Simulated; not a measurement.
**Single-point calculation of Cu**

- system: Cu (1 atom in the cell)
- method: DFT PBEsol, scalar-relativistic, plane waves, PAW, no spin polarisation

The structure derives from an entry of the Crystallography Open Database. It belongs to a series of runs on one base structure; here: band edges of the strained film's bulk. Figures and captions count atoms from 1; the log counts them from 0 in places.

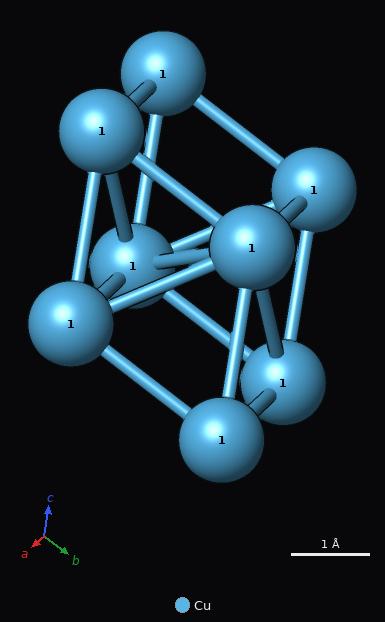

The structure (ball-and-stick view of the reduced cell, seen slightly off an axis; atoms are numbered from 1 in the order of the input). An atom can appear more than once, as a periodic image.

## Summary

- outcome: converged
- space group (tolerance 0.01 Å): I4/mmm (139)
- electrons treated: 19
- free energy: −6588.7630 eV
- Fermi energy: 18.024 eV
- gap on the k-point mesh: none (metallic)
- pressure: 3.89 GPa
- largest force (length of the vector): under 0.001 eV/Å
- hardware: 4 threads of Intel Xeon @ 2.50GHz (Skylake/Cascade Lake), 32 GiB of memory available, shared host
- wall time: 2.6 s (CPU time 8.8 s)
- peak memory: 0.5 GiB

## Input
```yaml
crystal:
  lattice:
    - [2.4488162215, -3.852e-07, 0.0013734704]
    - [-3.852e-07, 2.4488162215, 0.0013734704]
    - [1.2254420171, 1.2254420171, 1.8494304959]
  atoms:
    - { symbol: Cu, position: [0.0, 0.0, 0.0] }
basis:
  ecutwfc: 420
kpoints:
  mp_grid: { grid: [14, 14, 18] }
hamiltonian:
  xc: pbesol
scf:
  occupations: { method: gaussian, width: 0.1 }
output:
  forces: true
  stress: true
  eigenvalues: true
```

Launched with:
```bash
dft run input.yaml --threads 4 --pin off --max-ram 10240MiB --backend cpu --events-out ev --progress --plain --runs-dir out
```

## Output
```
Engine: dft, x86_64-unknown-linux-gnu
Pseudopotentials: kind: paw
Pseudopotential: Cu, paw, valence charge 19, recommended cutoff 420 eV (normal), Cu.paw
Functional definition: PBEsol
  exchange = pbesol_x
  correlation = pbesol_c
Crystal: 1 atoms, lattice volume = 11.082 Å³
Basis set: ecut = 420 eV, 199 PW (Γ), exchange–correlation on 36×36×36 points (8 copies of the dense FFT grid, shifted against one another)
Bands: 14, of which v1, the nominal top of the filled ones, is band 10 counted from 1 (9 counted from 0)
Symmetry: 4 space group operations
Space group: C2/m (ITA 12), of the structure as read, at distance tolerance 2.2e-5 Å
k-points: 954 of 3528
Non-local potential: Cu, projectors of the file, l = 0: 3, l = 1: 2, l = 2: 3, l = 3: 1
PAW form: soft (Blöchl's): semilocal exchange-correlation on the pseudo side does not see the compensation charge
PAW frozen core: Cu, regenerated for the run's functional, and the local potential with it (the file was generated under x = pbe(κ = 0.804, μ = 0.2195149727645171), c = pbe(β = 0.06672455060314922))
PAW one-centre angular grid: Cu, 590 points (default); XC on 64 Gauss nodes
Initial density: superposition of atomic densities (neutral atoms: chi_scale 0, normalization atom), corrected by the library's trained network
Initial wavefunctions: pseudopotential atomic-orbital guess
Functional: x = pbesol(κ = 0.804, μ = 0.12345679012345678), c = pbesol(β = 0.046)
SCF iter   1: F=—  HF=-6588.768713 eV  |F-HF|=—  |Δ(HF+E_count)|=         —  Δρ=2.05e-2  dr2=2.38e-2  ethr=1.77e-3  ⟨swp⟩=5.3  Hψ=67119  notcnv=0
preconditioner: auto → none  [metal: Δε(μ)=0.006 eV  Ē_g=17.720 eV  σ=0.100 eV  W_gap=0.03  n_scr=0 (ndim 8)  ℏωp=37.0 eV  f_vac=0.000  D(μ)=0.31/eV (n_scr^D=0)]
SCF iter   2: F=—  HF=-6588.762986 eV  |F-HF|=—  |Δ(HF+E_count)|=   5.73e-3  Δρ=1.03e-3  dr2=5.40e-5  ethr=1.26e-4  ⟨swp⟩=2.8  Hψ=28718  notcnv=0  defer=377
SCF iter   3: F=—  HF=-6588.762961 eV  |F-HF|=—  |Δ(HF+E_count)|=   2.47e-5  Δρ=9.61e-4  dr2=3.87e-5  ethr=2.84e-7  ⟨swp⟩=2.0  Hψ=22019  notcnv=0  defer=377
SCF iter   4: F=—  HF=-6588.762984 eV  |F-HF|=—  |Δ(HF+E_count)|=   2.31e-5  Δρ=7.24e-5  dr2=2.10e-7  ethr=2.04e-7  ⟨swp⟩=1.0  Hψ=12953  notcnv=0  defer=377
iter 5 did not close the SCF: its close was put off for the readings that it lacked (scf_convergence_deferred on its scf_iter line)
SCF iter   5: F=-6588.762984 eV  HF=-6588.762984 eV  |F-HF|=1.47e-10  |Δ(HF+E_count)|=   3.58e-7  Δρ=3.10e-6  dr2=4.19e-10  ethr=1.10e-9  ⟨swp⟩=1.7  Hψ=16847  notcnv=0  defer=377
SCF iter   6: F=-6588.762984 eV  HF=-6588.762984 eV  |F-HF|=1.82e-12  |Δ(HF+E_count)|=  3.28e-10  Δρ=1.10e-7  dr2=5.81e-13  ethr=2.20e-12  ⟨swp⟩=2.7  Hψ=43280  notcnv=0
SCF 1 converged in 6 iterations: F = -6588.762984 eV  dr2 = 5.81e-13
  greatest PAW one-centre occupation: 1.000 electrons in one spin orbital (limit 2), on the Cu atom at site 0 (counted from 0), in its partial waves of l = 0
SCF converged after 6 iterations
Free energy (F): -6588.762984 eV
Harris-Foulkes:  -6588.762984 eV  (|F-HF|=1.82e-12)
Internal energy: -6588.761537 eV  (E = F + TS)
E sigma→0 (E₀):  -6588.762260 eV
Entropy (-TS):   -0.001447 eV (-1.447 meV/atom)
Fermi energy:    18.023783 eV
--- Per-component energies (eV) ---
  E_band       = -337.802737
  E_kinetic    = 300.961563
  E_local      = -3932.133764  (includes V_loc(G=0)·N_el)
  E_nonlocal   = 390.865013
  E_hartree    = 1733.319228
  E_xc         = -89.615563
  E_vxc        = -116.174884  (∫ρ·V_xc dr)
  E_paw        = -1625.552323  (= ΣΔE_a)
  E_vpaw       = -447.959324  (= ΣTr[D̂ρ^β])
  E_aug_tail   = 0.000240  (compensation charges beyond the density's cutoff)
  E_ewald      = -3366.812133
  E_core_change = 0.206202  (= ΣΔE_core)
  E_smearing   = -0.001447  (= −TS)
  E_closure    = 0.000000  (closes the sum)
  Σ components = -6588.762984   (vs F -6588.762984, Δ=0.00e0)
--- Forces (eV/Å), atoms counted from 1 ---
  atom   1  Cu     0.00000000     0.00000000     0.00000000
  max |Σ_I F_I| component: 6.16e-33 eV/Å
--- Stress (GPa, compression-positive) ---
        5.828857       0.051348       0.005293
        0.051348       5.828857       0.005293
        0.005293       0.005293      -0.000557
  P = ⅓ Tr σ = 3.8857 GPa (38.857 kbar)
--- Band table (eV; the first three rows and the last of 954) ---
  k-point 0: bands = ["-94.4184", "-51.8664", "-51.8621", "-51.8607", "8.0511", "14.5509", "14.9199", "14.9204", "15.5210", "15.8921", "41.1791", "43.8968", "44.2224", "44.2271"]
  k-point 1: bands = ["-94.4178", "-51.8700", "-51.8634", "-51.8622", "8.1951", "14.5089", "14.9583", "14.9587", "15.4761", "15.9059", "40.8221", "42.8758", "42.8781", "43.3186"]
  k-point 2: bands = ["-94.4160", "-51.8808", "-51.8671", "-51.8660", "8.6216", "14.3891", "15.0712", "15.0716", "15.3512", "15.9456", "40.0635", "40.8943", "40.8953", "41.8545"]
  k-point 953: bands = ["-94.3910", "-51.9992", "-51.9353", "-51.9111", "12.7408", "13.2329", "16.3152", "16.3896", "16.6398", "19.8588", "26.1384", "30.9363", "31.0482", "35.8040"]
```
